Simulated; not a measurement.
# Run report: TiCo, single-point calculation

The run: single-point calculation of TiCo (P4/mmm, 2 atoms in the cell). Method and program: DFT, PBE, plane waves, PAW, spin-polarised.

The structure derives from a Materials Project entry. Some settings of this run were made unusual or wrong on purpose. Figures and captions count atoms from 1; the log counts them from 0 in places.

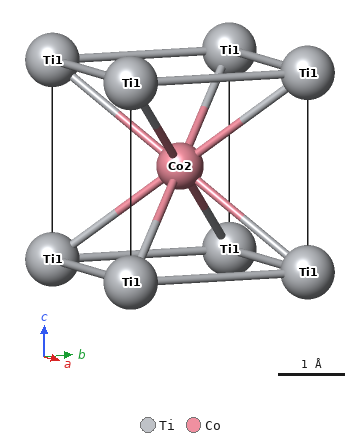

*The input geometry (ball-and-stick view of the cell of the calculation, set on other vectors, seen slightly off an axis; atoms are numbered from 1 in the order of the input).*

The input
```yaml
crystal:
  lattice:
    - [3.0751549068, 0.0, 0.0]
    - [0.0, 2.9566056579, 0.0]
    - [0.0, 0.0, 2.9566056579]
  atoms:
    - { symbol: Ti, position: [0.0, 0.0, 0.0] }
    - { symbol: Co, position: [0.5, 0.5, 0.5], spin: 1.09 }
basis:
  ecutwfc: 420
kpoints:
  mp_grid: { grid: [18, 17, 19] }
hamiltonian:
  xc: pbe
scf:
  occupations: { method: gaussian, width: 0.1 }
  max_iter: 80
output:
  forces: true
  eigenvalues: true
  stress: true
magnetization:
  spin_polarized: true
```

Launched with:
```bash
dft run input.yaml --threads 1 --pin off --max-ram 2560MiB --backend cpu --events-out ev --progress --plain --runs-dir out
```

The program's output
```
Warning: crystal.symmetry: narrowed to the stabiliser of the k-point mesh — unitary ops 16 → 8; excluded 8 operations that carry a point of the 18×17×19 mesh (shift [0, 0, 0]) off the mesh (the run samples exactly the mesh kpoints.mp_grid names, as under crystal.symmetry.detect: false, and its converged state has the mesh's symmetry, not the crystal's; ε∞, the Born charges and the force constants of a linear response (`dielectric:` by the response, `phonons.method: dfpt`) are averaged over those of the crystal's operations that the state keeps within a tolerance, where `mesh_tensors`, `unaveraged_element` or `gamma_mean_max_change_ev_ang2` stands beside them; a row that `dielectric.field_direction` solves alone is averaged likewise, with nothing beside; a Γ-centred mesh of equal divisions is mapped onto itself by every operation and keeps the whole group, as does a half-shifted one under kpoints.further_shifts: images)
Engine: dft, aarch64-unknown-linux-gnu
Pseudopotentials: kind: paw
Pseudopotential: Ti, paw, valence charge 12, recommended cutoff 420 eV (normal), Ti.paw
Pseudopotential: Co, paw, valence charge 17, recommended cutoff 420 eV (normal), Co.paw
Functional definition: PBE
  parameter kappa = 0.804
  parameter beta = 0.06672455060314922
  exchange = pbe_x(kappa = kappa, mu = beta*pi^2/3)
  correlation = pbe_c(beta = beta)
Crystal: 2 atoms, lattice volume = 26.882 Å³
Basis set: ecut = 420 eV, 511 PW (Γ), exchange–correlation on 48×40×40 points (8 copies of the dense FFT grid, shifted against one another)
Bands: 20, of which v1, the nominal top of the filled ones, is band 15 counted from 1 (14 counted from 0)
Symmetry: 8 space group operations
k-points: 900 of 5814
Non-local potential: Ti, projectors of the file, l = 0: 3, l = 1: 2, l = 2: 3, l = 3: 1
Non-local potential: Co, projectors of the file, l = 0: 3, l = 1: 2, l = 2: 3, l = 3: 1
PAW form: soft (Blöchl's): semilocal exchange-correlation on the pseudo side does not see the compensation charge
PAW one-centre angular grid: Ti, 590 points (default); XC on 64 Gauss nodes
PAW one-centre angular grid: Co, 590 points (default); XC on 64 Gauss nodes
Initial density: superposition of atomic densities (chi_scale 0.1, normalization cell)
Starting moments: Σ|m| = 1.09 μB on 1 of 2 sites
Initial wavefunctions: pseudopotential atomic-orbital guess
Functional: x = pbe(κ = 0.804, μ = 0.2195149727645171), c = pbe(β = 0.06672455060314922)
SCF iter   1: F=—  HF=-7626.395188 eV  |F-HF|=—  |Δ(HF+E_count)|=         —  Δρ=5.73e-2 (↑4.22e-2 ↓5.73e-2)  dr2=1.65e0  dr2_m=6.15e-2  M=0.925 μB ∫|m|=1.170 μB  β_m=0.30  ethr=3.10e-3  ⟨swp⟩=3.6  Hψ=134004  notcnv=0
Mixer restart at iter 1: flushing history
preconditioner: auto → none  [metal: Δε(μ)=0.000 eV  Ē_g=5.019 eV  σ=0.100 eV  W_gap=0.00  n_scr=6 (ndim 8)  ℏωp=25.8 eV  f_vac=0.000  D(μ)=1.35/eV (n_scr^D=18)  sad-step TF]
SCF iter   2: F=—  HF=-7625.888978 eV  |F-HF|=—  |Δ(HF+E_count)|=   5.06e-1  Δρ=2.88e-2 (↑2.47e-2 ↓2.88e-2)  dr2=7.49e-1  dr2_m=3.17e-2  M=0.910 μB ∫|m|=1.160 μB  β_m=0.38  ethr=3.10e-3  ⟨swp⟩=2.6  Hψ=67146  notcnv=0  defer=1063
SCF iter   3: F=—  HF=-7626.377748 eV  |F-HF|=—  |Δ(HF+E_count)|=   4.89e-1  Δρ=2.54e-2 (↑1.13e-2 ↓2.54e-2)  dr2=2.38e-1  dr2_m=2.00e-2  M=0.909 μB ∫|m|=1.216 μB  β_m=0.35  ethr=2.58e-3  ⟨swp⟩=2.5  Hψ=61697  notcnv=0  defer=1063
SCF iter   4: F=—  HF=-7626.364982 eV  |F-HF|=—  |Δ(HF+E_count)|=   1.28e-2  Δρ=1.16e-2 (↑1.16e-2 ↓1.09e-2)  dr2=8.74e-2  dr2_m=5.71e-3  M=0.898 μB ∫|m|=1.177 μB  β_m=0.50  ethr=8.21e-4  ⟨swp⟩=2.0  Hψ=58761  notcnv=0  defer=1008
SCF iter   5: F=—  HF=-7626.543660 eV  |F-HF|=—  |Δ(HF+E_count)|=   1.79e-1  Δρ=1.13e-2 (↑8.89e-3 ↓1.13e-2)  dr2=9.29e-2  dr2_m=1.09e-3  M=0.883 μB ∫|m|=1.152 μB  β_m=0.75  ethr=3.02e-4  ⟨swp⟩=2.0  Hψ=53753  notcnv=0  defer=1008
SCF iter   6: F=—  HF=-7626.608039 eV  |F-HF|=—  |Δ(HF+E_count)|=   6.44e-2  Δρ=5.59e-3 (↑2.64e-3 ↓5.59e-3)  dr2=1.81e-2  dr2_m=5.93e-4  M=0.869 μB ∫|m|=1.127 μB  β_m=0.87  ethr=3.02e-4  ⟨swp⟩=2.0  Hψ=57416  notcnv=0  defer=1001
SCF iter   7: F=—  HF=-7626.614555 eV  |F-HF|=—  |Δ(HF+E_count)|=   6.52e-3  Δρ=1.02e-3 (↑3.20e-4 ↓1.02e-3)  dr2=3.74e-4  dr2_m=5.53e-5  M=0.865 μB ∫|m|=1.110 μB  β_m=0.79  ethr=6.26e-5  ⟨swp⟩=1.7  Hψ=53168  notcnv=0  defer=949
SCF iter   8: F=—  HF=-7626.614575 eV  |F-HF|=—  |Δ(HF+E_count)|=   1.99e-5  Δρ=2.92e-4 (↑2.92e-4 ↓1.26e-4)  dr2=2.14e-5  dr2_m=8.63e-6  M=0.865 μB ∫|m|=1.104 μB  β_m=0.84  ethr=1.29e-6  ⟨swp⟩=2.0  Hψ=49079  notcnv=0  defer=944
SCF iter   9: F=—  HF=-7626.614584 eV  |F-HF|=—  |Δ(HF+E_count)|=   8.45e-6  Δρ=9.98e-5 (↑9.98e-5 ↓6.12e-5)  dr2=4.39e-6  dr2_m=9.91e-7  M=0.865 μB ∫|m|=1.101 μB  β_m=0.92  ethr=7.37e-8  ⟨swp⟩=1.7  Hψ=42661  notcnv=0  defer=943
SCF iter  10: F=—  HF=-7626.614586 eV  |F-HF|=—  |Δ(HF+E_count)|=   2.57e-6  Δρ=7.66e-5 (↑2.19e-5 ↓7.66e-5)  dr2=2.01e-6  dr2_m=2.31e-7  M=0.865 μB ∫|m|=1.099 μB  β_m=0.87  ethr=1.51e-8  ⟨swp⟩=2.1  Hψ=49623  notcnv=0  defer=943
SCF iter  11: F=—  HF=-7626.614586 eV  |F-HF|=—  |Δ(HF+E_count)|=   2.88e-7  Δρ=9.73e-6 (↑9.73e-6 ↓7.99e-6)  dr2=5.78e-9  dr2_m=1.76e-8  M=0.865 μB ∫|m|=1.099 μB  β_m=0.89  ethr=6.92e-9  ⟨swp⟩=2.0  Hψ=45887  notcnv=0  defer=942
SCF iter  12: F=—  HF=-7626.614586 eV  |F-HF|=—  |Δ(HF+E_count)|=   7.02e-9  Δρ=1.25e-5 (↑1.25e-5 ↓1.04e-5)  dr2=8.97e-8  dr2_m=2.76e-9  M=0.865 μB ∫|m|=1.099 μB  β_m=0.89  ethr=1.99e-11  ⟨swp⟩=2.0  Hψ=62794  notcnv=0  defer=942
SCF iter  13: F=—  HF=-7626.614586 eV  |F-HF|=—  |Δ(HF+E_count)|=   7.50e-9  Δρ=1.13e-5 (↑5.23e-6 ↓1.13e-5)  dr2=6.28e-8  dr2_m=2.43e-9  M=0.865 μB ∫|m|=1.099 μB  β_m=0.71  ethr=1.99e-11  ⟨swp⟩=2.7  Hψ=65423  notcnv=0  defer=942
SCF iter  14: F=-7626.614586 eV  HF=-7626.614587 eV  |F-HF|=6.80e-8  |Δ(HF+E_count)|=   1.10e-8  Δρ=1.20e-5 (↑5.82e-6 ↓1.20e-5)  dr2=7.58e-8  dr2_m=2.49e-9  M=0.865 μB ∫|m|=1.099 μB  ethr=1.99e-11  ⟨swp⟩=4.4  Hψ=115631  notcnv=0
SCF 1 converged in 14 iterations: F = -7626.614586 eV  dr2 = 7.58e-8
  greatest PAW one-centre occupation: 1.000 electrons in one spin orbital (limit 2), on the Co atom at site 1 (counted from 0), in its partial waves of l = 1
```

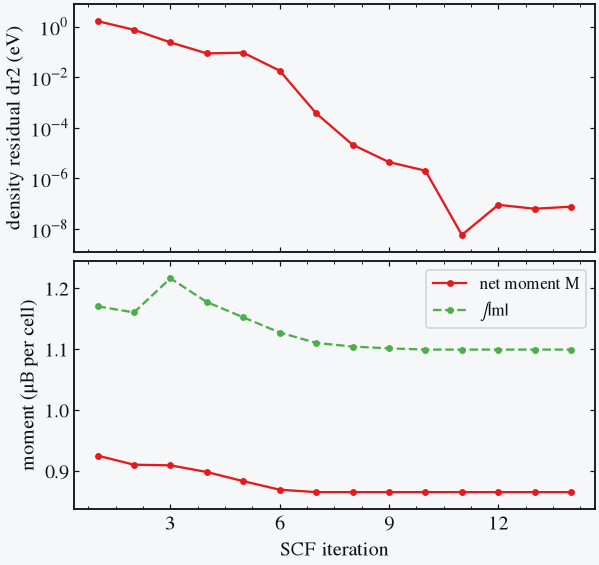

*Convergence of the self-consistent field: density residual dr2 and magnetic moment against the SCF iteration.*

The residual comes down, with one marked jump up, by a factor of about 15, at step 12. The net moment stays at 0.9 μB per cell.

```
SCF converged after 14 iterations
Magnetization: 0.8654 μB (14.9327 up, 14.0673 down)
Absolute magnetization: 1.1029 μB (∫|ρ↑−ρ↓|, with the PAW one-centre terms)
Spin contamination: 0.0760 ħ² per cell (⟨S²⟩ above its minimum at these occupations)
Per-site moments (μB) at R_I (Å): [(-0.03801879220417089, 1.0705072756668954), (0.9762379242393266, 1.0705072756668954)]
Free energy (F): -7626.614586 eV
Harris-Foulkes:  -7626.614587 eV  (|F-HF|=6.80e-8)
Internal energy: -7626.605208 eV  (E = F + TS)
E sigma→0 (E₀):  -7626.609897 eV
Entropy (-TS):   -0.009378 eV (-4.689 meV/atom)
Fermi energy:    16.454581 eV
--- Per-component energies (eV) ---
  E_band       = -410.115168
  E_kinetic    = 728.605585
  E_local      = -3901.783919  (includes V_loc(G=0)·N_el)
  E_nonlocal   = 459.877337
  E_hartree    = 1645.833104
  E_xc         = -257.482092
  E_vxc        = -328.460674  (∫ρ·V_xc dr)
  E_paw        = -2562.664785  (= ΣΔE_a)
  E_vpaw       = -660.004404  (= ΣTr[D̂ρ^β])
  E_aug_tail   = 0.000186  (compensation charges beyond the density's cutoff)
  E_ewald      = -3738.990625
  E_smearing   = -0.009378  (= −TS)
  E_closure    = 0.000000  (closes the sum)
  Σ components = -7626.614586   (vs F -7626.614586, Δ=0.00e0)
--- Forces (eV/Å), atoms counted from 1 ---
  atom   1  Ti     0.00000000     0.00000000     0.00000000
  atom   2  Co    -0.00000000     0.00000000     0.00000000
  max |Σ_I F_I| component: 2.45e-29 eV/Å
--- Stress (GPa, compression-positive) ---
       -4.940314       0.000000       0.000000
        0.000000      -0.196517       0.000000
        0.000000       0.000000      -0.088068
  P = ⅓ Tr σ = -1.7416 GPa (-17.416 kbar)
--- Band table (eV; the first three rows and the last of 1800) ---
  k-point 0 ↑: bands = ["-79.2719", "-42.5625", "-42.5188", "-42.5187", "-40.6428", "-16.7845", "-16.7357", "-16.7356", "8.7868", "12.2629", "12.3578", "14.5457", "14.5465", "14.7157", "16.8229", "17.0413", "19.1081", "19.1084", "19.1523", "24.4000"]
  k-point 1 ↑: bands = ["-79.2718", "-42.5624", "-42.5197", "-42.5188", "-40.6416", "-16.7839", "-16.7447", "-16.7350", "8.8429", "12.2867", "12.3814", "14.5409", "14.5550", "14.7097", "16.8268", "17.0288", "19.0163", "19.0800", "19.0969", "24.5461"]
  k-point 2 ↑: bands = ["-79.2717", "-42.5623", "-42.5224", "-42.5186", "-40.6380", "-16.7819", "-16.7708", "-16.7330", "9.0095", "12.3559", "12.4500", "14.5251", "14.5820", "14.6925", "16.8182", "17.0079", "18.7702", "18.8818", "19.0644", "24.6482"]
  k-point 899 ↓: bands = ["-78.1155", "-41.4360", "-41.4216", "-41.4198", "-40.5784", "-17.0156", "-17.0151", "-16.9660", "14.0995", "14.1487", "14.1988", "14.3283", "14.4176", "14.4306", "16.4862", "16.6147", "19.4503", "19.6292", "23.5613", "24.4467"]
```

What the run reported

- outcome: converged
- space group (tolerance 0.01 Å): P4/mmm (123)
- electrons treated: 29
- free energy: −7626.6146 eV
- Fermi energy: 16.455 eV
- gap on the k-point mesh: none (metallic)
- net moment of the cell: 0.87 μB
- integrated absolute moment: 1.10 μB
- pressure: −1.74 GPa
- largest force (length of the vector): under 0.001 eV/Å
- hardware: 1 thread of Arm Neoverse V2, 128 GiB of memory available, shared host
- wall time: 77 s
- peak memory: 0.95 GiB

Remarks

A setting was made wrong on purpose: a mesh that breaks the symmetry (`kpoints.mp_grid.grid`). It hardly changed the energy here: the run converged to that of the sound run within 1 meV per atom. Warnings of the run: the k-point mesh lowers the symmetry that the run can use.
